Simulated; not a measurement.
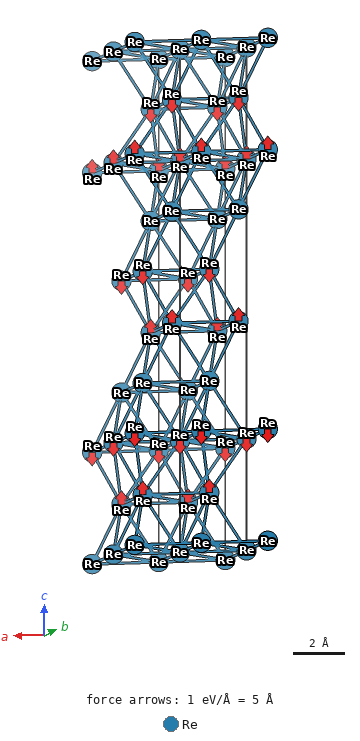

A changed version of crystalline Re (set up in R-3m), with the computed forces as red arrows. Besides, the cell is strained by 0.0 % along c and −3.0 % across it (volume −5.9 %). A ball-and-stick model of the conventional cell (3 times the calculation's cell), repeated 2 × 2 × 1 with one cell outlined, seen from a free direction. Lengths and directions refer to the drawn axes.

These are results of DFT, PBE, all-electron PAW with datasets made for the crystal, scalar-relativistic, not measurements. Set-up: plane-wave cutoff 280 eV; k-point mesh 15 × 15 × 15; occupations fermi dirac; smearing width 0.05 eV; no spin polarisation.

Q: Describe the distortion and the response.

A: The atoms keep their fractional coordinates. No relaxation follows. Some distances before and after: Re–Re 2.768 → 2.685 Å, Re–Re 2.746 → 2.717 Å. The space group stays R-3m (No. 166). The energy rises by 104 meV per atom. Pressure: 3.7 GPa before, 30.4 GPa after. The principal stresses (compression positive) are 19.2 GPa along c and 36.1 GPa across it. The largest forces, 0.11 eV/Å, act on 2 Re atoms of the calculation's cell.

Timing: of two timed runs behind this (inputs of 3 atoms), the shorter needed 3.1 min of wall time and the longer 4.1 min, on one thread of Intel Xeon Platinum 8375C (Ice Lake) or Intel Xeon Platinum 8488C (Sapphire Rapids). The hosts were shared with other jobs. The program was a development build.
